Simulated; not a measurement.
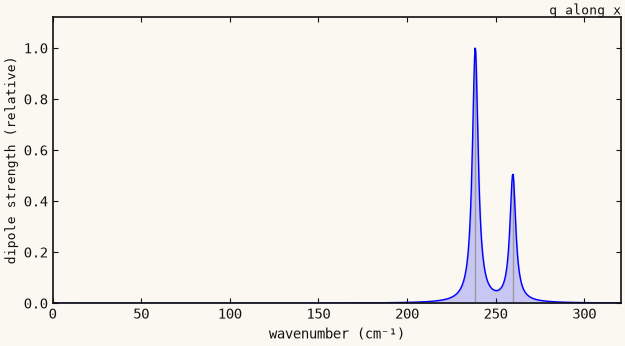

**Figure.** Polar optical modes, transverse and longitudinal, approaching the zone centre along x for RbBr, space group Pm-3m (No. 221). Lines are broadened by Lorentzians of 4 cm⁻¹ full width; the spectrum is scaled to its strongest line.

The transverse (TO, twofold) lines lie at 238.5 and the longitudinal (LO) ones at 259.7 cm⁻¹, the same along x, y and z by the cubic symmetry.

Method: optical phonons of an insulator on the approach to the zone centre along x, y and z with the field of polar modes, imaginary frequencies are negative; plane waves with PAW datasets. Level: LDA, no spin polarisation.

| setting | value |
| --- | --- |
| wave cutoff | 420 eV |
| k mesh | 6×6×6 |
| occupations | fixed |
| pressure | 40 GPa |

Starting cell:
```
Rb Br
1.0
     3.35244    0.00000    0.00000
     0.00000    3.35244    0.00000
     0.00000    0.00000    3.35244
Rb Br
1 1
Direct
  0.00000 0.00000 0.00000
  0.50000 0.50000 0.50000
```

Limits of the calculation: response not fully shown to be converged on the k mesh.

Time and hardware: the LDA phonon run behind this took 6.8 s (wall time) on one thread (processor not recorded). The program was a development build.
